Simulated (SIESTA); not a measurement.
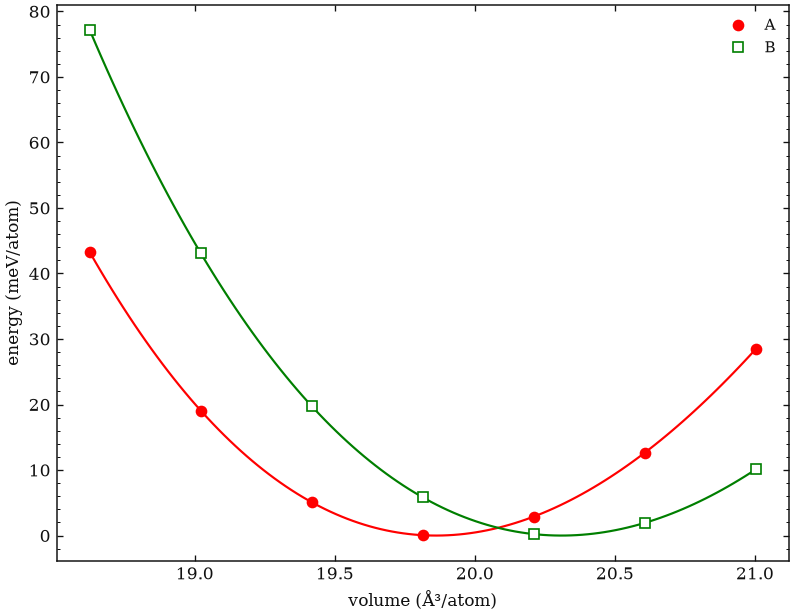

The figure compares two calculations of the energy against volume, each curve from its own zero. The first is for SnPt, space group P6_3/mmc (No. 194).

The cell holds 4 atoms.

Computed with SIESTA 5.4.2: DFT in numerical atomic orbitals with pseudopotentials, no spin polarisation; energies at scaled volumes of the given cell, shape and fractions fixed, counted from the fit's minimum, third-order Birch-Murnaghan fit. Level: LDA.

k mesh 8×8×5; occupations Fermi–Dirac; smearing width 0.05 eV; potentials PseudoDojo 0.4 standard, converted to PSML, two zetas on semicore shells; program settings basis DZP, mesh cutoff 800 Ry.

In the second, the level changes from LDA to PBEsol.

> Which of A and B is the second calculation, and what did the change do?

B. The equilibrium volume rises from 19.86 to 20.31 Å³/atom (+2.3 %) and the bulk modulus falls from 157 to 147 GPa (−6.4 %).

For both, limits of the calculation: mulliken charges of long orbitals; short basis over semicore shells; spin-orbit coupling left out, heavy elements; the atomic fractions, and in a volume scan the shape, are frozen while scaling, which makes layered, chain and framework solids too stiff.

V0 and the bulk modulus come from third-order Birch–Murnaghan fits.

Wall-clock times with 4 atoms in the input: LDA single point (7 runs), 2.3 to 2.6 min each; PBEsol single point (7 runs), 2.6 to 2.9 min each; LDA equation of state, 17 min; PBEsol equation of state, 19 min. They ran on one thread of Intel Xeon Platinum 8488C (Sapphire Rapids). The times give a sense of scale, and aren't a controlled comparison. The hosts were shared with other jobs, which can slow a run.
